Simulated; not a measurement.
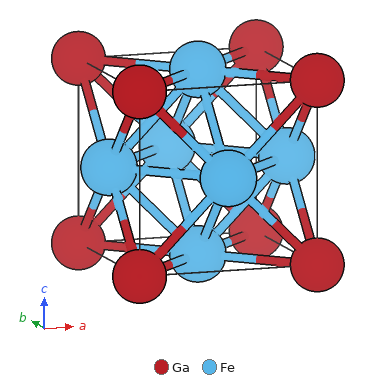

Ball-and-stick representation of a periodic structure, projected slightly off an axis. The conventional unit cell is drawn as a box. Cell: a = 3.66 Å, b = 3.66 Å, c = 3.66 Å, α = 90.00°, β = 90.00°, γ = 90.00°.

Its origin is a structure as deposited in the Crystallography Open Database. Earlier steps of the study may have refined or changed the cell and positions. An electronic-structure calculation with the program was run on it.

Characterise what is shown.

Answer. The formula is GaFe$_{3}$. Its lattice is primitive cubic, its space group Pm-3m (No. 221). Type of structure: Cu₃Au (L1₂) type. Cell content: 1 Ga, 3 Fe, that is 1 formula unit. The coordination shell of Ga holds twelve Fe in a cuboctahedral arrangement at about 2.6 Å. Around each Fe lie eight Fe and four Ga in a cuboctahedral arrangement (about 2.6 Å to Fe, 2.6 Å to Ga). The bonds build a three-dimensional framework.

The numbers come from DFT LDA, scalar-relativistic, plane waves, PAW, using a 420 eV plane-wave basis, a 12×12×12 sampling of the Brillouin zone, Gaussian smearing of 0.1 eV, collinear spins.

Which atoms carry magnetic moments in this run, and how do they order?

Answer. The state reached is ferromagnetic. Sizes: Fe 2.3 μB; net moment 6.9 μB in the run's cell of 4 atoms.

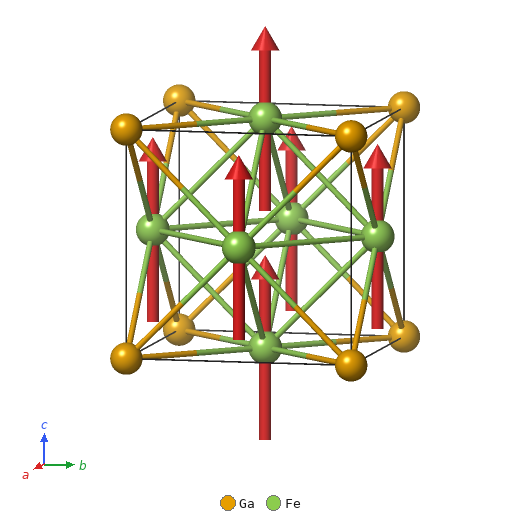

Site moments above 0.25 μB as arrows, small induced ones on non-metal atoms left out (red along the largest or up, blue against, purple across). The run's cell of 4 atoms is drawn.

What is the electronic character?

Answer. No gap: in this calculation bands cross the Fermi level.

What does a Bader analysis give?

Answer. Ga +0.02 e; Fe -0.01 e.

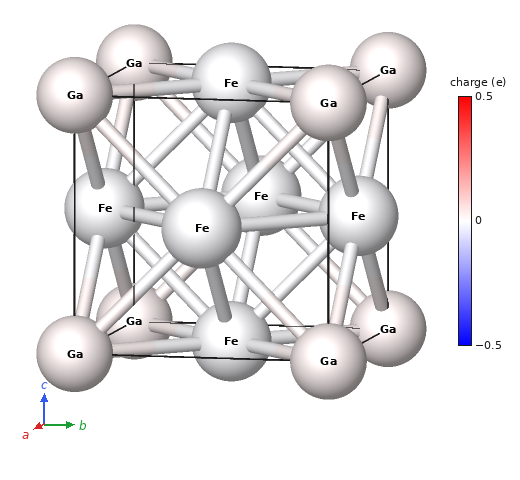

The atoms coloured by those charges. The run's cell of 4 atoms is drawn.

Are forces and stress small enough to call this relaxed?

Answer. No. All forces vanish to within 0.01 eV/Å. The pressure is -14.9 GPa, so the cell would contract.

The LDA single point behind this (4 atoms in its input) took 75 s on one thread of Arm Neoverse V2, with a peak memory of 0.54 GiB. Command: `dft run input.yaml --threads 1 --pin off --max-ram 2560MiB --backend cpu --events-out ev --progress --plain --runs-dir out`. The host was shared, and the program was a development build.
